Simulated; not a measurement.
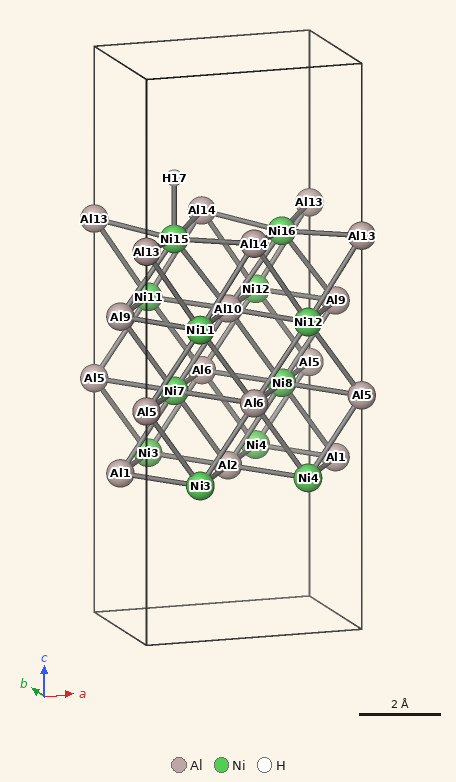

Fig. 1: The input geometry (ball-and-stick view of the cell of the calculation, with the vacuum cut short, seen slightly off an axis; atoms are numbered from 1 in the order of the input). An atom can appear more than once, as a periodic image.

**Geometry relaxation of Al8Ni8H (part 1 of 2)**

System: Al8Ni8H (slab, 17 atoms in the cell).
Method: DFT LDA, scalar-relativistic, plane waves, PAW, no spin polarisation.

The structure derives from an entry of the Crystallography Open Database. The input holds or restrains some coordinates. Figures and captions count atoms from 1; the log counts them from 0 in places.

### Input
```yaml
crystal:
  lattice:
    - [5.6652330149, 0.0, 0.0]
    - [0.0, 4.0059246819, 0.0]
    - [0.0, 0.0, 25.0088870228]
  atoms:
    - { symbol: Al, position: [0.0, 0.5, 0.3398791794] }
    - { symbol: Al, position: [0.5, 0.5, 0.3398791794] }
    - { symbol: Ni, position: [0.25, 0.0, 0.3398791794] }
    - { symbol: Ni, position: [0.75, 0.0, 0.3398791794] }
    - { symbol: Al, position: [0.0, 0.0, 0.4199692026] }
    - { symbol: Al, position: [0.5, 0.0, 0.4199692026] }
    - { symbol: Ni, position: [0.25, 0.5, 0.4199692026] }
    - { symbol: Ni, position: [0.75, 0.5, 0.4199692026] }
    - { symbol: Al, position: [0.0, 0.5, 0.4998039865] }
    - { symbol: Al, position: [0.5, 0.5, 0.4998039865] }
    - { symbol: Ni, position: [0.25, 0.0, 0.498876466] }
    - { symbol: Ni, position: [0.75, 0.0, 0.498876466] }
    - { symbol: Al, position: [0.0, 0.0, 0.5828924748] }
    - { symbol: Al, position: [0.5, 0.0, 0.5828924748] }
    - { symbol: Ni, position: [0.25, 0.5, 0.5749467922] }
    - { symbol: Ni, position: [0.75, 0.5, 0.5749467922] }
    - { symbol: H, position: [0.25, 0.5, 0.6372731435] }
basis:
  ecutwfc: 420
kpoints:
  mp_grid: { grid: [5, 7, 1] }
hamiltonian:
  xc: lda
scf:
  occupations: { method: gaussian, width: 0.1 }
output:
  forces: true
  eigenvalues: true
  write_density: true
  write_potential: true
  elf: true
  volumetric_format: npy
relax:
  adjacent_minimum: "off"
  f_tol: 0.03
  max_steps: 70
  constraints: [{ sites: [0, 1, 2, 3, 4, 5, 6, 7] }]
efield:
  axis: 3
  dipole_correction: true
```

Run on 2 threads of Arm Neoverse V1, 24 GiB of memory available, shared host.

Launch command:
```bash
dft run input.yaml --threads 2 --pin off --max-ram 5120MiB --backend cpu --events-out ev --progress --plain --runs-dir out
```

### Output
```
Engine: dft, aarch64-unknown-linux-gnu
Pseudopotentials: kind: paw
Pseudopotential: Al, paw, valence charge 3, recommended cutoff 420 eV (normal), Al.paw
Pseudopotential: Ni, paw, valence charge 18, recommended cutoff 420 eV (normal), Ni.paw
Pseudopotential: H, paw, valence charge 1, recommended cutoff 420 eV (normal), H.paw
Functional definition: SPW92
  exchange = slater_x
  correlation = pw_c
Crystal: 17 atoms, lattice volume = 567.564 Å³
Basis set: ecut = 420 eV, 11145 PW (Γ)
Bands: 102, of which v1, the nominal top of the filled ones, is band 85 counted from 1 (84 counted from 0)
Symmetry: 4 space group operations
Space group: Pmm2 (ITA 25), of the structure as read, at distance tolerance 8.3e-5 Å
k-points: 12 of 35
Non-local potential: Al, projectors of the file, l = 0: 2, l = 1: 2, l = 2: 1
Non-local potential: Ni, projectors of the file, l = 0: 3, l = 1: 2, l = 2: 3, l = 3: 1
Non-local potential: H, projectors of the file, l = 0: 2, l = 1: 1
PAW form: soft (Blöchl's): semilocal exchange-correlation on the pseudo side does not see the compensation charge
PAW frozen core: Al, regenerated for the run's functional, and the local potential with it (the file was generated under x = pbe(κ = 0.804, μ = 0.2195149727645171), c = pbe(β = 0.06672455060314922))
PAW frozen core: Ni, regenerated for the run's functional, and the local potential with it (the file was generated under x = pbe(κ = 0.804, μ = 0.2195149727645171), c = pbe(β = 0.06672455060314922))
PAW one-centre angular grid: Al, 110 points (default); XC on 64 Gauss nodes
PAW one-centre angular grid: Ni, 590 points (default); XC on 64 Gauss nodes
PAW one-centre angular grid: H, 110 points (default); XC on 64 Gauss nodes
Initial density: superposition of atomic densities (neutral atoms: chi_scale 0, normalization atom), corrected by the library's trained network
Initial wavefunctions: pseudopotential atomic-orbital guess
Functional: x = slater, c = lda
SCF iter   1: F=—  HF=-50311.592181 eV  |F-HF|=—  |Δ(HF+E_count)|=         —  Δρ=1.01e-2  dr2=1.20e0  ethr=1.77e-3  p=0.025 e·Å  D=7.96e-3 V/Å  ΔV_dip=-0.20 eV  dr2_dipole=3.79e-1  V_vac-E_F(+/−)=4.93/5.12 eV  ⟨swp⟩=10.3  Hψ=6209  notcnv=0  defer=18
efield: sawtooth ramp at fractional position 0.9386 (placed from the atoms, in the widest stretch of the axis that holds none; the zero of the levels goes with the place), width 0.1000; the density the first Hamiltonian is built on has a dipole p = 0.025 e·Å; the dipole correction subtracts the counter field D = 7.96e-3 V/Å, which shifts the + side's vacuum level by -0.20 eV against the − side's; the planar-averaged density in the ramp window peaks in size at 3.8e-5 e/Å³
preconditioner: auto → LDOS  [metal: Δε(μ)=0.021 eV  Ē_g=6.139 eV  σ=0.100 eV  W_gap=0.12  n_scr=110 (ndim 8)  ℏωp=16.0 eV  f_vac=0.602  D(μ)=8.59/eV (n_scr^D=40)  β→1.0]
SCF iter   2: F=—  HF=-50311.624084 eV  |F-HF|=—  |Δ(HF+E_count)|=   3.19e-2  Δρ=1.43e-2  dr2=6.82e-1  ethr=7.08e-4  p=0.062 e·Å  D=1.99e-2 V/Å  ΔV_dip=-0.50 eV  dr2_dipole=4.63e-3  V_vac-E_F(+/−)=4.75/5.25 eV  ⟨swp⟩=2.2  Hψ=1988  notcnv=0  defer=125
SCF iter   3: F=—  HF=-50311.526827 eV  |F-HF|=—  |Δ(HF+E_count)|=   9.73e-2  Δρ=1.18e-3  dr2=1.14e-2  ethr=4.03e-4  p=0.055 e·Å  D=1.74e-2 V/Å  ΔV_dip=-0.44 eV  dr2_dipole=2.14e-3  V_vac-E_F(+/−)=4.75/5.18 eV  ⟨swp⟩=2.0  Hψ=1731  notcnv=0  defer=125
SCF iter   4: F=—  HF=-50311.526980 eV  |F-HF|=—  |Δ(HF+E_count)|=   1.53e-4  Δρ=5.75e-4  dr2=2.56e-3  ethr=6.76e-6  p=0.055 e·Å  D=1.76e-2 V/Å  ΔV_dip=-0.44 eV  dr2_dipole=2.63e-4  V_vac-E_F(+/−)=4.74/5.18 eV  ⟨swp⟩=2.3  Hψ=1889  notcnv=0  defer=125
SCF iter   5: F=—  HF=-50311.527537 eV  |F-HF|=—  |Δ(HF+E_count)|=   5.58e-4  Δρ=4.40e-4  dr2=9.93e-4  ethr=1.51e-6  p=0.056 e·Å  D=1.78e-2 V/Å  ΔV_dip=-0.44 eV  dr2_dipole=2.46e-5  V_vac-E_F(+/−)=4.74/5.19 eV  ⟨swp⟩=2.3  Hψ=1860  notcnv=0  defer=125
SCF iter   6: F=—  HF=-50311.527644 eV  |F-HF|=—  |Δ(HF+E_count)|=   1.07e-4  Δρ=1.73e-4  dr2=1.43e-4  ethr=5.88e-7  p=0.056 e·Å  D=1.78e-2 V/Å  ΔV_dip=-0.44 eV  dr2_dipole=8.50e-7  V_vac-E_F(+/−)=4.75/5.19 eV  ⟨swp⟩=2.0  Hψ=1539  notcnv=0  defer=125
SCF iter   7: F=-50311.527701 eV  HF=-50311.527690 eV  |F-HF|=1.09e-5  |Δ(HF+E_count)|=   4.57e-5  Δρ=5.65e-5  dr2=1.33e-5  ethr=1.33e-8  p=0.056 e·Å  D=1.78e-2 V/Å  ΔV_dip=-0.44 eV  dr2_dipole=3.83e-7  V_vac-E_F(+/−)=4.75/5.19 eV  ⟨swp⟩=33.4  Hψ=14913  notcnv=0
SCF 1 converged in 7 iterations: F = -50311.527701 eV  dr2 = 1.33e-5
  Residual-converged pass: ⟨swp⟩=1.0  Hψ=1272  notcnv=0  max |occ|·‖R‖ = 7.0e-9 eV (tolerance 1.0e-8 eV)  dr2=1.33e-5  dr2_onsite=2.51e-6  max |Δocc| = 3.2e-11
  greatest PAW one-centre occupation: 1.002 electrons in one spin orbital (limit 2), on the Ni atom at site 15 (counted from 0), in its partial waves of l = 1
relax step   1: F+E_penalty+E_count = -50311.52770078 eV  Δ(F+E_penalty+E_count) = +0.000e0 eV  max|allowed force component| = 1.293e0 eV/Å  Δτ_max = 0.0000 Å  (7 SCF iters, dr2 threshold 2.25e-5 eV, accepted)
Initial density: handed on by an earlier stage of this run
Initial wavefunctions: those handed on with the density
iter 1 solved again at ethr=1.19e-5 eV; its pass at ethr=3.10e-3 eV (dr2=2.01e-2 eV) is discarded
SCF iter   1: F=—  HF=-50311.578912 eV  |F-HF|=—  |Δ(HF+E_count)|=         —  Δρ=1.27e-3  dr2=1.95e-2  ethr=1.19e-5  p=0.056 e·Å  D=1.78e-2 V/Å  ΔV_dip=-0.44 eV  dr2_dipole=3.40e-3  V_vac-E_F(+/−)=4.75/5.20 eV  ⟨swp⟩=2.0  Hψ=3533  notcnv=0  defer=126
efield: sawtooth ramp at fractional position 0.9386 (handed on by an earlier solve), width 0.1000; the density the first Hamiltonian is built on has a dipole p = 0.056 e·Å; the dipole correction subtracts the counter field D = 1.78e-2 V/Å, which shifts the + side's vacuum level by -0.44 eV against the − side's; the planar-averaged density in the ramp window peaks in size at 4.2e-6 e/Å³
preconditioner: auto → LDOS  [metal: Δε(μ)=0.006 eV  Ē_g=6.149 eV  σ=0.100 eV  W_gap=0.04  n_scr=110 (ndim 8)  ℏωp=16.0 eV  f_vac=0.601  D(μ)=9.68/eV (n_scr^D=48)  β→1.0]
SCF iter   2: F=—  HF=-50311.577252 eV  |F-HF|=—  |Δ(HF+E_count)|=   1.66e-3  Δρ=1.18e-3  dr2=8.94e-3  ethr=1.15e-5  p=0.052 e·Å  D=1.67e-2 V/Å  ΔV_dip=-0.42 eV  dr2_dipole=6.31e-4  V_vac-E_F(+/−)=4.78/5.19 eV  ⟨swp⟩=2.2  Hψ=2028  notcnv=0  defer=126
SCF iter   3: F=—  HF=-50311.575545 eV  |F-HF|=—  |Δ(HF+E_count)|=   1.71e-3  Δρ=7.46e-4  dr2=1.97e-3  ethr=5.29e-6  p=0.054 e·Å  D=1.71e-2 V/Å  ΔV_dip=-0.43 eV  dr2_dipole=5.08e-6  V_vac-E_F(+/−)=4.77/5.19 eV  ⟨swp⟩=2.1  Hψ=1973  notcnv=0  defer=126
SCF iter   4: F=—  HF=-50311.575302 eV  |F-HF|=—  |Δ(HF+E_count)|=   2.43e-4  Δρ=7.26e-5  dr2=4.42e-5  ethr=1.16e-6  p=0.053 e·Å  D=1.70e-2 V/Å  ΔV_dip=-0.43 eV  dr2_dipole=3.04e-6  V_vac-E_F(+/−)=4.77/5.19 eV  ⟨swp⟩=2.2  Hψ=1784  notcnv=0  defer=126
SCF iter   5: F=-50311.575304 eV  HF=-50311.575318 eV  |F-HF|=1.41e-5  |Δ(HF+E_count)|=   1.58e-5  Δρ=7.16e-5  dr2=2.49e-5  ethr=2.61e-8  p=0.053 e·Å  D=1.70e-2 V/Å  ΔV_dip=-0.42 eV  dr2_dipole=1.52e-7  V_vac-E_F(+/−)=4.77/5.19 eV  ⟨swp⟩=27.1  Hψ=14951  notcnv=0
SCF 2 converged in 5 iterations: F = -50311.575304 eV  dr2 = 2.49e-5
relax step   2: F+E_penalty+E_count = -50311.57530394 eV  Δ(F+E_penalty+E_count) = -4.760e-2 eV  max|allowed force component| = 6.669e-1 eV/Å  Δτ_max = 0.0237 Å  (5 SCF iters, dr2 threshold 1.00e-4 eV, accepted)
SCF iter   1: F=—  HF=-50311.606164 eV  |F-HF|=—  |Δ(HF+E_count)|=         —  Δρ=2.01e-3  dr2=4.88e-2  ethr=2.50e-4  p=0.053 e·Å  D=1.70e-2 V/Å  ΔV_dip=-0.42 eV  dr2_dipole=7.91e-3  V_vac-E_F(+/−)=4.77/5.20 eV  ⟨swp⟩=3.6  Hψ=2602  notcnv=0  defer=122
efield: sawtooth ramp at fractional position 0.9386 (handed on by an earlier solve), width 0.1000; the density the first Hamiltonian is built on has a dipole p = 0.053 e·Å; the dipole correction subtracts the counter field D = 1.70e-2 V/Å, which shifts the + side's vacuum level by -0.42 eV against the − side's; the planar-averaged density in the ramp window peaks in size at 4.6e-6 e/Å³
preconditioner: auto → LDOS  [metal: Δε(μ)=0.011 eV  Ē_g=6.166 eV  σ=0.100 eV  W_gap=0.06  n_scr=110 (ndim 8)  ℏωp=16.0 eV  f_vac=0.601  D(μ)=9.47/eV (n_scr^D=44)  β→1.0]
SCF iter   2: F=—  HF=-50311.601322 eV  |F-HF|=—  |Δ(HF+E_count)|=   4.84e-3  Δρ=1.85e-3  dr2=2.28e-2  ethr=2.89e-5  p=0.045 e·Å  D=1.44e-2 V/Å  ΔV_dip=-0.36 eV  dr2_dipole=1.20e-3  V_vac-E_F(+/−)=4.83/5.19 eV  ⟨swp⟩=3.0  Hψ=2476  notcnv=0  defer=126
SCF iter   3: F=—  HF=-50311.596854 eV  |F-HF|=—  |Δ(HF+E_count)|=   4.47e-3  Δρ=1.04e-3  dr2=4.03e-3  ethr=1.35e-5  p=0.048 e·Å  D=1.52e-2 V/Å  ΔV_dip=-0.38 eV  dr2_dipole=7.92e-5  V_vac-E_F(+/−)=4.82/5.20 eV  ⟨swp⟩=2.1  Hψ=1907  notcnv=0  defer=126
SCF iter   4: F=—  HF=-50311.596340 eV  |F-HF|=—  |Δ(HF+E_count)|=   5.14e-4  Δρ=1.54e-4  dr2=2.07e-4  ethr=2.39e-6  p=0.047 e·Å  D=1.51e-2 V/Å  ΔV_dip=-0.38 eV  dr2_dipole=2.96e-5  V_vac-E_F(+/−)=4.82/5.20 eV  ⟨swp⟩=2.6  Hψ=1806  notcnv=0  defer=126
SCF iter   5: F=—  HF=-50311.596367 eV  |F-HF|=—  |Δ(HF+E_count)|=   2.67e-5  Δρ=1.19e-4  dr2=7.19e-5  ethr=1.23e-7  p=0.047 e·Å  D=1.51e-2 V/Å  ΔV_dip=-0.38 eV  dr2_dipole=1.94e-6  V_vac-E_F(+/−)=4.82/5.19 eV  ⟨swp⟩=2.0  Hψ=1935  notcnv=0  defer=126
SCF iter   6: F=-50311.596372 eV  HF=-50311.596370 eV  |F-HF|=2.02e-6  |Δ(HF+E_count)|=   3.36e-6  Δρ=5.41e-5  dr2=1.53e-5  ethr=1.64e-8  p=0.047 e·Å  D=1.51e-2 V/Å  ΔV_dip=-0.38 eV  dr2_dipole=1.99e-7  V_vac-E_F(+/−)=4.82/5.19 eV  ⟨swp⟩=27.6  Hψ=14535  notcnv=0
SCF 3 converged in 6 iterations: F = -50311.596372 eV  dr2 = 1.53e-5
relax step   3: F+E_penalty+E_count = -50311.59637218 eV  Δ(F+E_penalty+E_count) = -2.107e-2 eV  max|allowed force component| = 7.405e-2 eV/Å  Δτ_max = 0.0419 Å  (6 SCF iters, dr2 threshold 2.78e-5 eV, accepted)
SCF iter   1: F=—  HF=-50311.597071 eV  |F-HF|=—  |Δ(HF+E_count)|=         —  Δρ=2.09e-4  dr2=5.64e-4  ethr=7.43e-6  p=0.047 e·Å  D=1.51e-2 V/Å  ΔV_dip=-0.38 eV  dr2_dipole=4.58e-6  V_vac-E_F(+/−)=4.82/5.19 eV  ⟨swp⟩=2.0  Hψ=2217  notcnv=0  defer=106
efield: sawtooth ramp at fractional position 0.9386 (handed on by an earlier solve), width 0.1000; the density the first Hamiltonian is built on has a dipole p = 0.047 e·Å; the dipole correction subtracts the counter field D = 1.51e-2 V/Å, which shifts the + side's vacuum level by -0.38 eV against the − side's; the planar-averaged density in the ramp window peaks in size at 5.2e-6 e/Å³
preconditioner: auto → LDOS  [metal: Δε(μ)=0.008 eV  Ē_g=6.166 eV  σ=0.100 eV  W_gap=0.05  n_scr=110 (ndim 8)  ℏωp=16.0 eV  f_vac=0.601  D(μ)=9.40/eV (n_scr^D=44)  β→1.0]
SCF iter   2: F=—  HF=-50311.597042 eV  |F-HF|=—  |Δ(HF+E_count)|=   2.85e-5  Δρ=2.49e-4  dr2=6.04e-4  ethr=3.34e-7  p=0.048 e·Å  D=1.52e-2 V/Å  ΔV_dip=-0.38 eV  dr2_dipole=1.05e-5  V_vac-E_F(+/−)=4.81/5.19 eV  ⟨swp⟩=3.0  Hψ=2877  notcnv=0  defer=108
SCF iter   3: F=—  HF=-50311.596909 eV  |F-HF|=—  |Δ(HF+E_count)|=   1.33e-4  Δρ=1.58e-4  dr2=8.84e-5  ethr=3.34e-7  p=0.048 e·Å  D=1.52e-2 V/Å  ΔV_dip=-0.38 eV  dr2_dipole=2.14e-7  V_vac-E_F(+/−)=4.82/5.19 eV  ⟨swp⟩=2.0  Hψ=1730  notcnv=0  defer=108
SCF iter   4: F=—  HF=-50311.596936 eV  |F-HF|=—  |Δ(HF+E_count)|=   2.70e-5  Δρ=4.45e-5  dr2=7.63e-6  ethr=5.23e-8  p=0.048 e·Å  D=1.52e-2 V/Å  ΔV_dip=-0.38 eV  dr2_dipole=6.57e-9  V_vac-E_F(+/−)=4.82/5.19 eV  ⟨swp⟩=2.0  Hψ=2010  notcnv=0  defer=108
SCF iter   5: F=—  HF=-50311.596939 eV  |F-HF|=—  |Δ(HF+E_count)|=   2.09e-6  Δρ=1.33e-5  dr2=8.89e-7  ethr=4.51e-9  p=0.048 e·Å  D=1.52e-2 V/Å  ΔV_dip=-0.38 eV  dr2_dipole=1.59e-9  V_vac-E_F(+/−)=4.82/5.19 eV  ⟨swp⟩=2.6  Hψ=1740  notcnv=0  defer=108
SCF iter   6: F=-50311.596940 eV  HF=-50311.596940 eV  |F-HF|=6.34e-7  |Δ(HF+E_count)|=   1.05e-6  Δρ=2.31e-6  dr2=4.06e-8  ethr=5.92e-11  p=0.048 e·Å  D=1.52e-2 V/Å  ΔV_dip=-0.38 eV  dr2_dipole=2.82e-12  V_vac-E_F(+/−)=4.82/5.19 eV  ⟨swp⟩=21.2  Hψ=11983  notcnv=0
SCF 4 converged in 6 iterations: F = -50311.596940 eV  dr2 = 4.06e-8
relax step   4: F+E_penalty+E_count = -50311.59694019 eV  Δ(F+E_penalty+E_count) = -5.680e-4 eV  max|allowed force component| = 2.653e-2 eV/Å  Δτ_max = 0.0068 Å  (6 SCF iters, accepted)
```

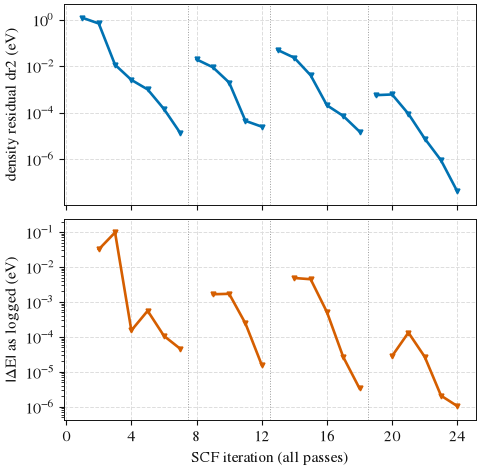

Fig. 2: Convergence of the self-consistent field: density residual dr2 and size of the energy change against the SCF iteration. The dotted lines part the SCF passes of the relaxation: geometry steps, rejected trials and re-solves on a re-selected basis. The passes take 7, 5, 6 and 6 iterations.

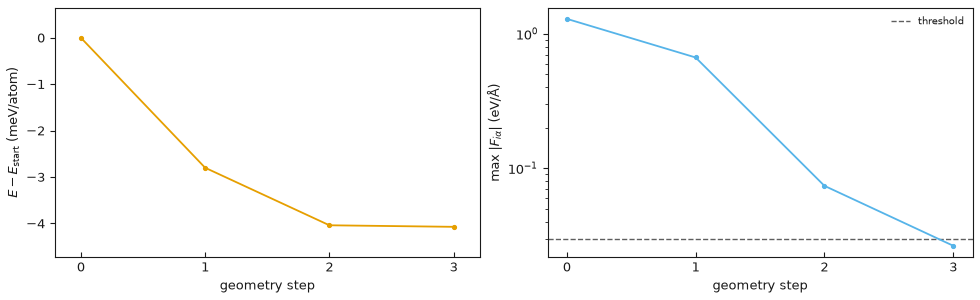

Fig. 3: Progress of the restrained relaxation, step by step (the first geometry is step 0 here and step 1 in the log).

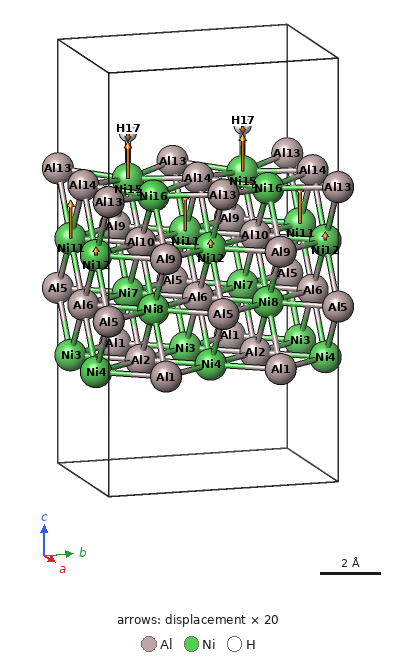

Fig. 4: The starting structure with the displacements as orange arrows, magnified 20 times (ball-and-stick view of the 1 × 2 repeat of the cell, with the vacuum cut short, seen slightly off an axis). The largest move is that of Ni11, 0.067 Å. Largest moves by element: Ni 0.067 Å, H 0.015 Å, Al 0.011 Å. The lattice vectors keep their values. Among the contacts that change: Ni15–H17 1.559 → 1.479 Å, Al10–Ni15 2.353 → 2.412 Å, Al5–Ni11 2.429 → 2.484 Å, Ni11–Al13 2.534 → 2.483 Å. Over 3 geometry steps the energy falls by 4.1 meV per atom. Largest force component left free by the constraints: 1.3 eV/Å at the start, 0.027 eV/Å at the end. (Atoms are counted from 1 in the order of the input.)

```
WARN: The output density's exchange-correlation potential varies sharply where the density is thin. Do not read a vacuum level from v_tot or v_xc, or from such a field of the output density. On a cell that repeats whose density bears no net charge and no dipole along the vacuum's axis use v_es (v_loc + v_h of the components); under efield.dipole_correction with no amplitude use v_es + v_field, which holds any external_charges[].barrier, or the levels of the report's work_function block, which leave it out; under a non-zero efield.amplitude the vacuum is tilted and has no level; on a cell that repeats and bears such a dipole with no correction it is tilted too, and efield.dipole_correction with no amplitude gives each side of its ramp a level where efield: is served; in a cell that repeats whose density bears a net charge (total_charge, or a fill off its count) it is curved and has none; of a slab under crystal.periodic whose density bears no net charge use v_es, which has a level on each side, short of where the two are joined; of another it falls or rises all the way out and has none; of a slab beside external_charges read slab_vacuum_level instead, which it has where they leave it neutral. The grid or the basis barely resolves most such structure, and the values can differ between equally converged runs; as a rule a tighter scf.convergence.dr2_threshold does not remove it. Where the density itself ripples (under the LDA too) a higher basis.ecutwfc lessens it. The files hold the spikes' plane waves up to the density's cutoff. Files: v_tot_of_output_density and the like, and their columns of v_z.tsv (output.write_potential); v_xc_of_output_density and the like, and their columns of v_comp_z.tsv (output.write_potential_components). Measured: with its Gaussian average of σ = 0.25 Å subtracted twice, the exchange-correlation potential is over 0.1 eV at 100 of the grid points where the equally averaged density (valence and model cores) is under 1e-3 e/Å³, and 0.191 eV at the most among them, at an averaged density of 2.0e-5 e/Å³. The input density's (outcome.potential() and, of a run that writes arrays, v_tot and v_xc) is over 0.1 eV, so measured, at 2356 points of its own thin density, 0.222 eV at the most. See output.write_potential in the manual, Limitations
SCF converged after 6 iterations
Free energy (F): -50311.596940 eV
Harris-Foulkes:  -50311.596940 eV  (|F-HF|=6.34e-7)
Internal energy: -50311.549906 eV  (E = F + TS)
E sigma→0 (E₀):  -50311.573423 eV
Entropy (-TS):   -0.047034 eV (-2.767 meV/atom)
Fermi energy:    1.326500 eV
Dipole field:    D = 0.015184 V/Å  (p = 0.047626 e·Å, saw-weighted, corrected)
Work function:   Φ+ = 4.8152 eV   Φ− = 5.1949 eV
Levels:          The Fermi level and band energies are counted from a zero that moves with the ramp; work functions are not
```

Cost: the LDA relaxation behind this (17 atoms in its input) needed 4 min (wall time) on 2 threads of Arm Neoverse V1. The machine was shared, so the time is rough. The program was a development build.
